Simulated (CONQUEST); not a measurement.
**PtSe₂: 7 runs along one coordinate**

System: PtSe₂ (P-3m1, 6 atoms in the cell).
Method: Kohn-Sham DFT of a periodic cell, LDA, PseudoDojo NC LDA, no spin polarisation (CONQUEST 1.3).

The 7 runs differ only in the geometry, by an even scaling of the cell at fixed fractional positions. The structure derives from an entry of the Crystallography Open Database.

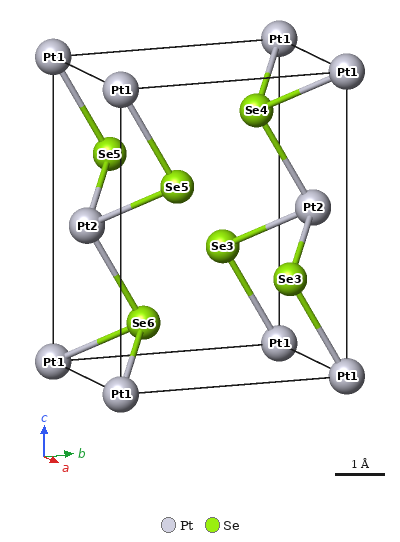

Figure 1. The structure of run 4 (ball-and-stick view of the cell of the calculation, seen slightly off an axis; atoms are numbered from 1 in the order of the input).

### Input of run 4
```
IO.Title PtSe2
IO.Coordinates coords.dat
IO.FractionalAtomicCoords T
IO.Iprint 2
IO.Iprint_init 1
General.NumberOfSpecies 2
General.PseudopotentialType hamann
AtomMove.TypeOfRun static
AtomMove.FullStress T
Grid.PointsAlongX 36
Grid.PointsAlongY 48
Grid.PointsAlongZ 64
DM.SolutionMethod diagon
Diag.MPMesh T
Diag.GammaCentred T
Diag.MPMeshX 7
Diag.MPMeshY 5
Diag.MPMeshZ 4
Diag.kT 0.00183747
minE.SCTolerance 1e-6
SC.MaxIters 100
IO.AtomChargeOutput T
%block ChemicalSpeciesLabel
1 195.080 Pt
2 78.960 Se
%endblock
```

Command:
```bash
Conquest
```

Lattice vectors (Å) and fractional positions of run 4:
```
   3.724000    0.000000    0.000000
   0.000000    5.062000    0.000000
   0.000000    0.000000    6.450157
Pt  0.000000  0.000000  0.000000
Pt  0.500000  0.000000  0.500000
Se  0.000000  0.750000  0.333333
Se  0.500000  0.750000  0.833333
Se  0.000000  0.250000  0.666667
Se  0.500000  0.250000  0.166667
```

Run 5 has the same physical settings and fractional positions; its lattice vectors (Å) are:
```
   3.748663    0.000000    0.000000
   0.000000    5.095524    0.000000
   0.000000    0.000000    6.492875
```

### Results, with one run withheld

| run | volume per atom (Å³) | free energy per atom, from the lowest run given (meV) | pressure (GPa) |
| --- | --- | --- | --- |
| 1 | 19.049 | 65.94 | 13.87 |
| 2 | 19.455 | 36.21 | 9.73 |
| 3 | 19.860 | 15.58 | 6.63 |
| 4 | 20.265 | 2.94 | 3.41 |
| 5 | 20.671 | ? | ? |
| 6 | 21.076 | 0.00 | −2.07 |
| 7 | 21.481 | 7.79 | −4.15 |

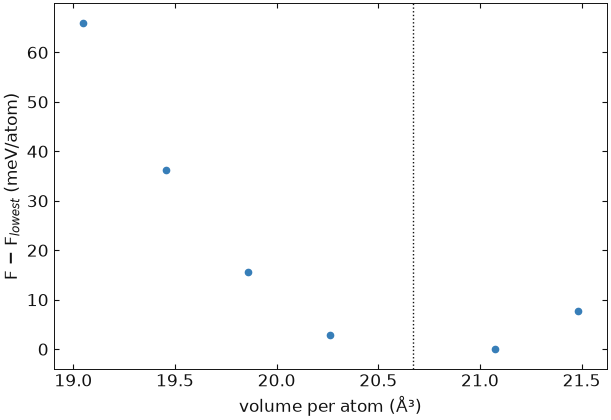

Figure 2. Free energy per atom of the runs given; the dotted line marks run 5.

Fit the runs given and predict run 5.

A cubic polynomial in V^(−2/3) (the Birch–Murnaghan form), fitted to the 6 runs given, misses them by at most 0.14 meV per atom. With x = V^(−2/3) − 0.13497 Å⁻², it reads F = 5.3738 + 5762 x + 1.1142e+06 x² − 2.9227e+05 x³ (meV per atom). At run 5 it gives −1.91 meV per atom, and the run itself gives −1.99. The slope of the fit gives a pressure −dF/dV of 0.58 GPa there, and the run prints 0.48 GPa. The two needn't agree exactly: the fit is approximate, and the printed stress carries an error of its own. The fit has its minimum at 20.760 Å³ per atom, where V d²F/dV² gives 134 GPa. Cell shape and fractional positions are held, so this is the stiffness under even scaling; the relaxed bulk modulus wasn't computed and can be far lower in a crystal of layers, chains or molecules like this one.

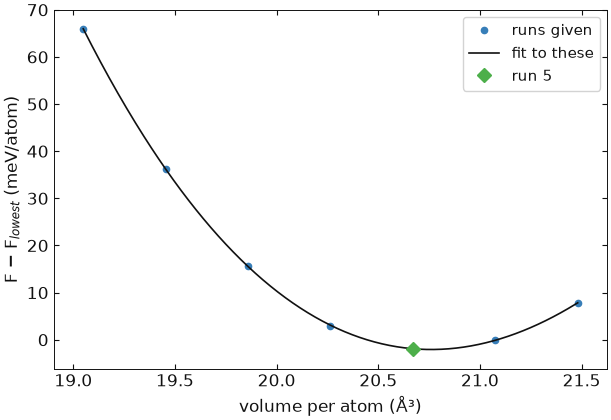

Figure 3. The fit and the withheld run.

### Some lines of the output (run 5)
```
[...]
          DFT Total Energy                 :      -746.068069862214429 Ha
          Free Energy (E-TS)               :      -746.102216222200582 Ha
          DFT Total Energy                 :      -746.101379973852090 Ha
          Free Energy (E-TS)               :      -746.102134916878981 Ha
          DFT Total Energy                 :      -746.101614197862091 Ha
          Free Energy (E-TS)               :      -746.102126029794022 Ha
          DFT Total Energy                 :      -746.101638523422935 Ha
          Free Energy (E-TS)               :      -746.102125779742437 Ha
          DFT Total Energy                 :      -746.101642385644709 Ha
          Free Energy (E-TS)               :      -746.102125551200174 Ha
          DFT Total Energy                 :      -746.101641920377688 Ha
      | Free Energy as E-TS      =      -746.102125551200174 Ha
      |* DFT total energy        =      -746.101641920377688 Ha
    force: Average pressure:      0.47784742 GPa
```

Notes: Spin–orbit coupling is left out, which matters for Pt. With a small basis of atomic orbitals these values can differ much from converged plane-wave results.

Timing: 7 timed runs behind this (LDA equation of state) needed 76 to 83 s of wall time each (median 80 s), on one thread of Intel Xeon Platinum 8375C (Ice Lake). The hosts were shared with other jobs, which can slow a run.
